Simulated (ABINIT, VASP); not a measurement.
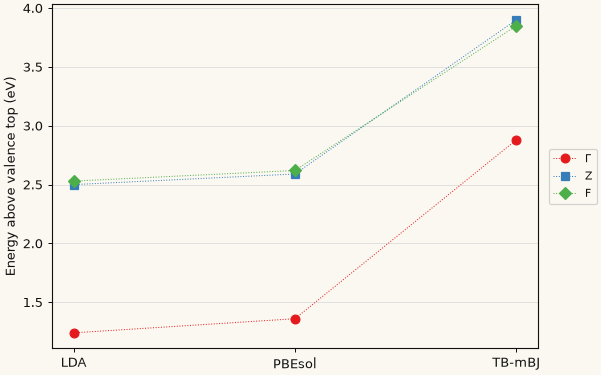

Lowest conduction level at each named k point, counted from the valence-band top at Γ, by several methods on one cell of Zn2SeS, space group R3m (No. 160), 4 atoms in the primitive cell; a = 3.907 Å, c = 19.151 Å (hexagonal axes). All runs are without spin-orbit coupling and carry no moments. In reduced coordinates of the cell that was run, Z is (0.5, 0.5, 0.5) and F is (0.5, 0.5, 0). The cell is at −4 GPa in LDA.

```
method  program  Γ (eV)  Z (eV)  F (eV)
   LDA   ABINIT    1.24    2.50    2.53
PBEsol   ABINIT    1.36    2.59    2.62
TB-mBJ   ABINIT    2.88    3.90    3.85
```

> Estimate the G0W0@PBEsol values. It was run as: PBEsol, VASP PAW PBE potentials, release 64 (Se_GW, Zn_GW, S_GW), 4×4×4 k mesh, 500 eV cutoff, Gaussian smearing of 0.01 eV (VASP), G0W0 with GW iterations 1, cutoff of the response function 150 eV, frequency points 50 and empty bands 352.

It starts from PBEsol, whose row gives 1.36 eV at Γ in another program. G0W0@PBEsol gives 2.63 eV at Γ, 3.90 eV at Z and 3.89 eV at F, which is +1.27 eV from PBEsol at Γ.

> How do the methods rank at Γ?

From low to high: LDA 1.24, PBEsol 1.36, G0W0@PBEsol 2.63, TB-mBJ 2.88 eV.

> Do the methods agree on which of these conduction levels is lowest?

Yes: all put it at Γ.

Settings. LDA: JTH PAW LDA v2.0, 8×8×8 k mesh, 599 eV cutoff, Fermi-Dirac smearing of 0.05 eV (ABINIT 10.8.3 (patched build)). PBEsol: JTH PAW PBE v2.0, 8×8×8 k mesh, 599 eV cutoff, Fermi-Dirac smearing of 0.05 eV (ABINIT). TB-mBJ: JTH PAW LDA v2.0, 6×6×6 k mesh, 707 eV cutoff, Fermi-Dirac smearing of 0.05 eV (ABINIT 10.8.3 (patched build)).

The runs come from different programs and meshes, which adds differences of its own. Spin-orbit coupling is left out, which matters for Se. The cell comes from a database of computed structures, and whether it is the stable form of this composition wasn't checked. PBEsol, G0W0@PBEsol and TB-mBJ: the PAW data sets were made with another functional. LDA, GGA and most meta-GGA functionals understate gaps. G0W0@PBEsol: the k mesh is coarse, so the values aren't converged. G0W0@PBEsol: bands, screening cutoff and mesh are small and nothing is extrapolated, so the quasiparticle values aren't converged. TB-mBJ: the constant c of TB-mBJ comes from the pseudo density here, which moves gaps by up to 0.3 eV between sets of potentials. The GW values are at finite bands, cutoffs and mesh, short of the basis limit.

Wall times: PBEsol single point in ABINIT, 3.3 min; LDA band structure in ABINIT, 3.4 min; TB-mBJ band structure in ABINIT, 13 min. They ran on 4 MPI ranks of AMD EPYC 9R45 (Zen 5) or Arm Neoverse V2. Each time covers all that its run computed. The hosts were shared with other jobs, which can slow a run.
